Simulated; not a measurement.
# ErBi (Fm-3m): a series of runs

One crystal, ErBi, is run at these levels: PBE; tasks: single point.

All numbers are computed with an electronic-structure code; they aren't measurements. Logs are shortened: lines on timing, memory, paths and dates and some standing lists are left out, and cuts for length are marked.

### Step 1. The crystal as given

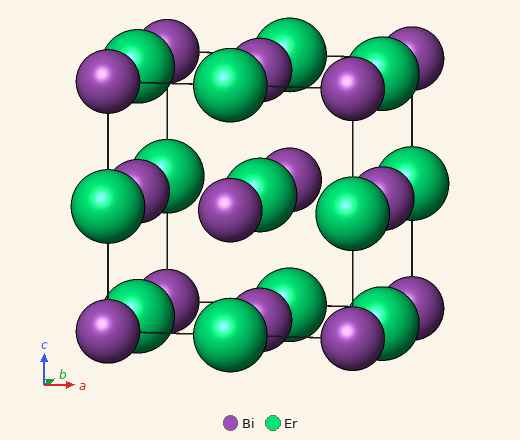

The structure, seen slightly off an axis (bismuth purple, erbium green).

### Step 2. Single point, PBE, collinear spin, ferromagnetic start

Input file input.yaml:

```yaml
crystal:
  lattice:
    - [0.0, 3.093, 3.093]
    - [3.093, 0.0, 3.093]
    - [3.093, 3.093, 0.0]
  atoms:
    - { symbol: Bi, position: [0.0, 0.0, 0.0] }
    - { symbol: Er, position: [0.5, 0.5, 0.5], spin: 3.0 }
hamiltonian:
  xc: pbe
  pseudopotentials: { kind: paw }
magnetization:
  spin_polarized: true
kpoints:
  mp_grid: { grid: [8, 8, 8] }
scf:
  occupations: { method: gaussian, width: 0.013 }
output:
  forces: true
  stress: true
  eigenvalues: true
```

Potentials or basis: built-in PAW.

Run with:

```console
$ dft run input.yaml --threads 2 --pin off --max-ram 5632MiB --backend cpu --events-out ev --progress --plain --runs-dir out
```

The program printed:

```text
Warning: where this run starts from atoms, the 4f shell of Er (site 1, from 0) starts with a moment of 2.52 μB, by Hund's first rule and in the place of the 3.00 μB that the deck gives it, the electrons of either spin spread evenly over its orbitals. The first iterations hold it so, then one of them chooses the order of the orbitals in the run's own bands; that SCF has its whole band count from the start. To start from spheres of the given moment, with no order chosen, type scf.initial_density.shell_occupations: []
Warning: RAYON_NUM_THREADS=2 ignored (pool sized by the plan → 2); use --threads N
Engine: dft, aarch64-unknown-linux-gnu
Pseudopotentials: kind: paw
Pseudopotential: Bi, paw, valence charge 15, recommended cutoff 420 eV (normal), Bi.paw
Pseudopotential: Er, paw, valence charge 22, recommended cutoff 420 eV (normal), Er.paw
Functional definition: PBE
  parameter kappa = 0.804
  parameter beta = 0.06672455060314922
  exchange = pbe_x(kappa = kappa, mu = beta*pi^2/3)
  correlation = pbe_c(beta = beta)
Crystal: 2 atoms, lattice volume = 59.179 Å³
Basis set: ecut = 420 eV, 1139 PW (Γ), exchange–correlation on 60×60×60 points (8 copies of the dense FFT grid, shifted against one another)
Bands: 24, of which v1, the nominal top of the filled ones, is band 19 counted from 1 (18 counted from 0)
Symmetry: 48 space group operations
Space group: Fm-3m (ITA 225), of the structure as read, at distance tolerance 3.9e-5 Å
Magnetic group: BNS 225.116 (UNI 1618), of the structure as read, at distance tolerance 3.9e-5 Å
k-points: 29 of 512
Non-local potential: Bi, projectors of the file, l = 0: 2, l = 1: 2, l = 2: 2, l = 3: 2
Non-local potential: Er, projectors of the file, l = 0: 3, l = 1: 2, l = 2: 2, l = 3: 3
PAW form: soft (Blöchl's): semilocal exchange-correlation on the pseudo side does not see the compensation charge
PAW one-centre angular grid: Bi, 590 points (default); XC on 64 Gauss nodes
PAW one-centre angular grid: Er, 590 points (default); XC on 64 Gauss nodes
Initial density: superposition of atomic densities (chi_scale 0.1, normalization cell, long waves kept (reshape's long-wave potential 0.00 eV rms))
Initial wavefunctions: pseudopotential atomic-orbital guess
Functional: x = pbe(κ = 0.804, μ = 0.2195149727645171), c = pbe(β = 0.06672455060314922)
SCF iter   1: F=—  HF=-24488.854936 eV  |F-HF|=—  |Δ(HF+E_count)|=         —  Δρ=3.00e-2 (↑2.32e-2 ↓3.00e-2)  dr2=2.59e0  dr2_m=1.69e-2  M=2.431 μB ∫|m|=2.431 μB  β_m=0.30  ethr=3.10e-3  ⟨swp⟩=5.4  Hψ=5766  notcnv=0
preconditioner: auto → Kerker (q_TF=auto, 2.523 Å⁻¹)  [metal: Δε(μ)=0.008 eV  Ē_g=14.187 eV  σ=0.013 eV  W_gap=0.34  n_scr=14 (ndim 8)  ℏωp=28.6 eV  f_vac=0.000  D(μ)=2.84/eV (n_scr^D=26)]
spin=Collinear: Kerker preconditioning applied to the charge; magnetization (m = ρ↑ − ρ↓) channel mixes plain (no charge-response kernel on spin).
SCF iter   2: F=—  HF=-24485.462305 eV  |F-HF|=—  |Δ(HF+E_count)|=    3.39e0  Δρ=1.62e-2 (↑1.48e-2 ↓1.62e-2)  dr2=9.82e-1  dr2_m=3.20e-3  M=2.494 μB ∫|m|=2.494 μB  β_m=0.42  ethr=3.10e-3  ⟨swp⟩=2.8  Hψ=2676  notcnv=0  defer=60
SCF iter   3: F=—  HF=-24484.879540 eV  |F-HF|=—  |Δ(HF+E_count)|=   5.83e-1  Δρ=1.03e-2 (↑8.21e-3 ↓1.03e-2)  dr2=3.53e-1  dr2_m=1.64e-3  M=2.489 μB ∫|m|=2.489 μB  β_m=0.42  ethr=2.65e-3  ⟨swp⟩=3.4  Hψ=2946  notcnv=0  defer=58
SCF iter   4: F=—  HF=-24484.620141 eV  |F-HF|=—  |Δ(HF+E_count)|=   2.59e-1  Δρ=3.64e-3 (↑2.70e-3 ↓3.64e-3)  dr2=1.59e-2  dr2_m=3.22e-4  M=2.521 μB ∫|m|=2.521 μB  β_m=0.71  ethr=9.55e-4  ⟨swp⟩=3.2  Hψ=3228  notcnv=0  defer=58
SCF iter   5: F=—  HF=-24484.666254 eV  |F-HF|=—  |Δ(HF+E_count)|=   4.61e-2  Δρ=4.38e-3 (↑7.90e-4 ↓4.38e-3)  dr2=9.07e-3  dr2_m=2.85e-3  M=2.559 μB ∫|m|=2.559 μB  β_m=0.86  ethr=4.31e-5  ⟨swp⟩=4.0  Hψ=3435  notcnv=0  defer=33
SCF iter   6: F=—  HF=-24484.616521 eV  |F-HF|=—  |Δ(HF+E_count)|=         —  Δρ=1.72e-2 (↑1.13e-3 ↓1.72e-2)  dr2=3.69e-2  dr2_m=4.14e-2  M=2.645 μB ∫|m|=2.651 μB  β_m=0.86  ethr=2.45e-5  ⟨swp⟩=3.0  Hψ=2989  notcnv=0  defer=32
Mixer restart at iter 6: flushing history
SCF iter   7: F=—  HF=-24485.116985 eV  |F-HF|=—  |Δ(HF+E_count)|=         —  Δρ=2.04e-2 (↑3.42e-3 ↓2.04e-2)  dr2=2.05e-1  dr2_m=7.16e-2  M=2.828 μB ∫|m|=2.834 μB  β_m=0.86  ethr=2.45e-5  ⟨swp⟩=3.6  Hψ=3834  notcnv=0  defer=32
Mixer restart at iter 7: flushing history
SCF iter   8: F=—  HF=-24485.164870 eV  |F-HF|=—  |Δ(HF+E_count)|=         —  Δρ=7.22e-3 (↑4.42e-3 ↓7.22e-3)  dr2=4.26e-2  dr2_m=1.51e-3  M=2.741 μB ∫|m|=2.747 μB  β_m=0.86  ethr=2.45e-5  ⟨swp⟩=4.4  Hψ=4148  notcnv=0  defer=33
[... 21 lines left out ...]
SCF iter   6: F=—  HF=-24484.616741 eV  |F-HF|=—  |Δ(HF+E_count)|=         —  Δρ=1.69e-2 (↑1.11e-3 ↓1.69e-2)  dr2=4.25e-2  dr2_m=4.06e-2  M=2.631 μB ∫|m|=2.633 μB  β_m=0.86  ethr=2.44e-5  ⟨swp⟩=3.0  Hψ=9755  notcnv=0  defer=97
Mixer restart at iter 6: flushing history
iteration 6: the lowest order of the open f orbitals that was found in this iteration's bands is taken; the next order that was found lies 81 meV over it there
SCF iter   7: F=—  HF=-24485.227374 eV  |F-HF|=—  |Δ(HF+E_count)|=         —  Δρ=1.88e-2 (↑3.82e-3 ↓1.88e-2)  dr2=1.70e-1  dr2_m=6.53e-2  M=2.802 μB ∫|m|=2.803 μB  β_m=0.86  ethr=2.44e-5  ⟨swp⟩=4.0  Hψ=13174  notcnv=0  defer=101
Mixer restart at iter 7: flushing history
SCF iter   8: F=—  HF=-24485.261371 eV  |F-HF|=—  |Δ(HF+E_count)|=         —  Δρ=4.35e-3 (↑3.27e-3 ↓4.35e-3)  dr2=1.63e-2  dr2_m=3.39e-4  M=2.741 μB ∫|m|=2.742 μB  β_m=0.86  ethr=2.44e-5  ⟨swp⟩=4.1  Hψ=13391  notcnv=0  defer=92
Mixer restart at iter 8: flushing history
SCF iter   9: F=—  HF=-24485.341710 eV  |F-HF|=—  |Δ(HF+E_count)|=   8.03e-2  Δρ=9.26e-3 (↑6.65e-3 ↓9.26e-3)  dr2=1.24e-1  dr2_m=1.17e-3  M=2.787 μB ∫|m|=2.788 μB  β_m=0.58  ethr=2.44e-5  ⟨swp⟩=5.7  Hψ=16155  notcnv=0  defer=91  recentre
SCF iter  10: F=—  HF=-24485.234680 eV  |F-HF|=—  |Δ(HF+E_count)|=   1.07e-1  Δρ=1.32e-3 (↑7.90e-4 ↓1.32e-3)  dr2=1.41e-3  dr2_m=1.09e-4  M=2.744 μB ∫|m|=2.745 μB  β_m=0.79  ethr=2.44e-5  ⟨swp⟩=4.2  Hψ=14222  notcnv=0  defer=101
SCF iter  11: F=—  HF=-24485.237149 eV  |F-HF|=—  |Δ(HF+E_count)|=   2.47e-3  Δρ=1.43e-3 (↑2.23e-4 ↓1.43e-3)  dr2=1.02e-3  dr2_m=2.43e-4  M=2.737 μB ∫|m|=2.739 μB  β_m=0.89  ethr=3.80e-6  ⟨swp⟩=2.5  Hψ=10571  notcnv=0  defer=89
SCF iter  12: F=—  HF=-24485.239275 eV  |F-HF|=—  |Δ(HF+E_count)|=   2.13e-3  Δρ=7.28e-4 (↑2.01e-4 ↓7.28e-4)  dr2=3.34e-4  dr2_m=5.99e-5  M=2.731 μB ∫|m|=2.732 μB  β_m=0.95  ethr=2.76e-6  ⟨swp⟩=2.1  Hψ=9048  notcnv=0  defer=89
SCF iter  13: F=—  HF=-24485.239775 eV  |F-HF|=—  |Δ(HF+E_count)|=   5.00e-4  Δρ=2.50e-4 (↑7.79e-5 ↓2.50e-4)  dr2=4.38e-5  dr2_m=8.96e-6  M=2.723 μB ∫|m|=2.724 μB  β_m=0.97  ethr=9.03e-7  ⟨swp⟩=2.3  Hψ=9109  notcnv=0  defer=89
SCF iter  14: F=—  HF=-24485.239844 eV  |F-HF|=—  |Δ(HF+E_count)|=   6.95e-5  Δρ=3.15e-5 (↑2.33e-5 ↓3.15e-5)  dr2=1.75e-6  dr2_m=1.22e-7  M=2.718 μB ∫|m|=2.720 μB  β_m=0.99  ethr=1.18e-7  ⟨swp⟩=2.7  Hψ=8894  notcnv=0  defer=89
SCF iter  15: F=—  HF=-24485.239845 eV  |F-HF|=—  |Δ(HF+E_count)|=   5.86e-7  Δρ=1.38e-5 (↑9.44e-6 ↓1.38e-5)  dr2=3.26e-7  dr2_m=1.99e-8  M=2.718 μB ∫|m|=2.719 μB  β_m=0.99  ethr=4.72e-9  ⟨swp⟩=2.2  Hψ=8156  notcnv=0  defer=89
SCF iter  16: F=—  HF=-24485.239845 eV  |F-HF|=—  |Δ(HF+E_count)|=   1.57e-8  Δρ=1.30e-5 (↑4.25e-6 ↓1.30e-5)  dr2=1.19e-7  dr2_m=2.20e-8  M=2.717 μB ∫|m|=2.719 μB  β_m=1.00  ethr=8.81e-10  ⟨swp⟩=2.0  Hψ=8099  notcnv=0  defer=89
SCF iter  17: F=—  HF=-24485.239845 eV  |F-HF|=—  |Δ(HF+E_count)|=   1.96e-7  Δρ=3.14e-6 (↑1.02e-6 ↓3.14e-6)  dr2=3.68e-9  dr2_m=1.57e-9  M=2.718 μB ∫|m|=2.719 μB  β_m=1.00  ethr=3.21e-10  ⟨swp⟩=2.0  Hψ=8166  notcnv=0  defer=89
SCF iter  18: F=—  HF=-24485.239845 eV  |F-HF|=—  |Δ(HF+E_count)|=   1.43e-8  Δρ=2.40e-6 (↑9.77e-7 ↓2.40e-6)  dr2=4.75e-9  dr2_m=6.41e-10  M=2.718 μB ∫|m|=2.719 μB  β_m=1.00  ethr=9.95e-12  ⟨swp⟩=3.2  Hψ=11199  notcnv=0  defer=89
SCF iter  19: F=-24485.239845 eV  HF=-24485.239845 eV  |F-HF|=9.98e-8  |Δ(HF+E_count)|=   8.64e-9  Δρ=1.28e-5 (↑1.12e-6 ↓1.28e-5)  dr2=8.83e-8  dr2_m=2.24e-8  M=2.718 μB ∫|m|=2.719 μB  ethr=9.95e-12  ⟨swp⟩=5.4  Hψ=19735  notcnv=0
SCF 2 converged in 19 iterations: F = -24485.239845 eV  dr2 = 8.83e-8
SCF converged after 19 iterations
Magnetization: 2.7177 μB (19.8589 up, 17.1411 down)
Absolute magnetization: 2.7160 μB (∫|ρ↑−ρ↓|, with the PAW one-centre terms)
Spin contamination: 0.0333 ħ² per cell (⟨S²⟩ above its minimum at these occupations)
Per-site moments (μB) at R_I (Å): [(0.019436433393979602, 1.2758625), (2.645908438134919, 1.2758625)]
Free energy (F): -24485.239845 eV
Harris-Foulkes:  -24485.239845 eV  (|F-HF|=9.98e-8)
Internal energy: -24485.238814 eV  (E = F + TS)
E sigma→0 (E₀):  -24485.239330 eV
Entropy (-TS):   -0.001031 eV (-0.515 meV/atom)
Fermi energy:    12.154512 eV
--- Per-component energies (eV) ---
  E_band       = -57.459201
  E_kinetic    = 685.991289
  E_local      = -6095.211454  (includes V_loc(G=0)·N_el)
  E_nonlocal   = 1222.953941
  E_hartree    = 2458.995525
  E_xc         = -348.377218
  E_vxc        = -375.107600  (∫ρ·V_xc dr)
  E_paw        = -17789.074630  (= ΣΔE_a)
  E_vpaw       = -414.101551  (= ΣTr[D̂ρ^β])
  E_aug_tail   = -0.000445  (compensation charges beyond the density's cutoff)
  E_ewald      = -4620.515823
  E_smearing   = -0.001031  (= −TS)
  E_closure    = -0.000000  (closes the sum)
  Σ components = -24485.239845   (vs F -24485.239845, Δ=0.00e0)
--- Forces (eV/Å), atoms counted from 1 ---
  atom   1  Bi     0.00000000    -0.00000000     0.00000000
  atom   2  Er     0.00000000    -0.00000000     0.00000000
  max |Σ_I F_I| component: 2.72e-29 eV/Å
--- Stress (GPa, compression-positive) ---
        4.922058       0.000000      -0.000000
        0.000000       5.061280       0.045576
       -0.000000       0.045576       5.061280
  P = ⅓ Tr σ = 5.0149 GPa (50.149 kbar)
--- Band table (eV; the first three rows and the last of 190) ---
  k-point 0 ↑: bands = ["-37.4643", "-11.4982", "-11.4438", "-11.4335", "-9.5200", "-9.5195", "-9.4600", "-9.4593", "-9.4592", "1.0999", "8.7837", "8.8894", "8.9708", "9.6799", "9.6950", "9.7786", "9.8017", "13.7225", "13.7373", "13.7512", "14.1596", "14.1667", "14.1714", "15.0548"]
  k-point 1 ↑: bands = ["-37.4640", "-11.5098", "-11.4586", "-11.4465", "-9.5051", "-9.5051", "-9.4577", "-9.4571", "-9.4570", "1.2525", "8.7800", "8.8927", "8.9731", "9.6800", "9.6982", "9.7756", "9.7968", "11.9869", "12.8159", "12.8196", "14.4084", "14.4581", "14.4612", "16.1178"]
  k-point 2 ↑: bands = ["-37.4632", "-11.5372", "-11.4950", "-11.4760", "-9.4712", "-9.4704", "-9.4519", "-9.4513", "-9.4512", "1.6602", "8.7607", "8.9023", "8.9768", "9.6509", "9.7085", "9.7691", "9.7824", "10.1768", "11.8253", "11.8292", "14.5499", "14.9682", "14.9723", "17.7970"]
  k-point 94 ↓: bands = ["-36.3037", "-10.7493", "-10.7157", "-10.6940", "-9.5106", "-9.4439", "-9.4434", "-9.4321", "-9.4079", "2.3507", "10.2085", "10.2300", "10.2421", "10.9722", "11.0304", "11.0566", "11.1672", "12.1628", "12.1787", "12.1945", "15.6287", "15.6586", "15.9219", "17.2270"]
```

It took 34 s on 2 threads of Arm Neoverse V2, shared host; peak memory 0.44 GiB.

What came out:

* Free energy: -24485.2398 eV
* Pressure: 5.0 GPa
* Band gap on the k mesh: none (metal or under the smearing width)
* Net moment: 2.72 μB per cell
* Absolute moment: 2.72 μB per cell
* Site moments: Bi +0.02; Er +2.65 μB

Stress tensor (GPa, compression positive):
```
4.92 0.00 0.00
0.00 5.06 0.05
0.00 0.05 5.06
```

Levels at points of the mesh, in eV from the Fermi level:
Spin up:
| k point | band 16 | band 17 | band 18 | band 19 | band 20 | band 21 | band 22 | band 23 | band 24 |
| --- | --- | --- | --- | --- | --- | --- | --- | --- | --- |
| (0.00, 0.00, 0.00) | -2.38 | -2.35 | 1.57 | 1.58 | 1.60 | 2.01 | 2.01 | 2.02 | 2.90 |
| (0.00, 0.00, -0.50) | -2.41 | -2.39 | -2.37 | -1.21 | -1.20 | 3.75 | 3.86 | 3.89 | 3.90 |
| (0.00, -0.50, -0.50) | -2.41 | -2.41 | -2.39 | -0.13 | -0.11 | 0.30 | 2.95 | 3.84 | 4.76 |
| (-0.50, 0.00, 0.00) | -2.40 | -2.39 | -2.35 | -1.21 | -1.20 | 3.75 | 3.86 | 3.89 | 3.90 |
| (-0.50, 0.00, -0.50) | -2.44 | -2.40 | -2.40 | -0.13 | -0.11 | 0.31 | 2.95 | 3.85 | 4.75 |
Spin down:
```csv
k point,band 14,band 15,band 16,band 17,band 18,band 19,band 20,band 21
"(0.00, 0.00, 0.00)",-1.09,-0.24,-0.10,-0.09,1.77,1.81,1.88,2.20
"(0.00, 0.00, -0.50)",-1.13,-1.11,-1.11,-1.10,0.01,0.04,0.05,3.89
"(0.00, -0.50, -0.50)",-1.15,-1.14,-0.44,0.01,0.03,0.11,0.44,0.47
"(-0.50, 0.00, 0.00)",-1.12,-1.10,-1.10,-1.08,-0.02,0.04,0.05,3.89
"(-0.50, 0.00, -0.50)",-1.18,-1.14,-0.40,-0.11,0.03,0.23,0.43,0.45
```

Caveat: the magnetic or orbital state may not be the lowest; spin-orbit coupling is left out, which moves the levels of the heavy elements; without U or exact exchange the open f shell lies at the Fermi level, which spoils levels, moments and volumes. The state reached can hang on the start; a lower one may exist.

[end of part 1 of 2]
